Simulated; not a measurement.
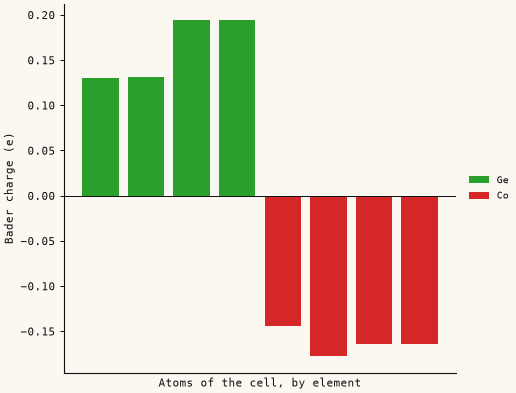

Bader charges of the atoms (positive: electrons lost).

The material is CoGe, space group C2/m, 8 atoms in the cell.

Method: DFT r2SCAN, scalar-relativistic, plane waves, PAW, no spin polarisation, 10×10×8 k mesh, 500 eV cutoff, Gaussian smearing of 0.1 eV.

### Which way does charge flow, and how much?

The Bader charges are Ge from +0.13 to +0.19 e and Co −0.16 e. Electrons move from Ge to Co, 0.6 e a cell.

Time and hardware: a run of the r2SCAN single point behind this (8 atoms in its input) took 7.9 min (wall time) on 2 threads of Arm Neoverse V2, with a peak memory of 4.1 GiB. The host was shared, and the program was a development build.
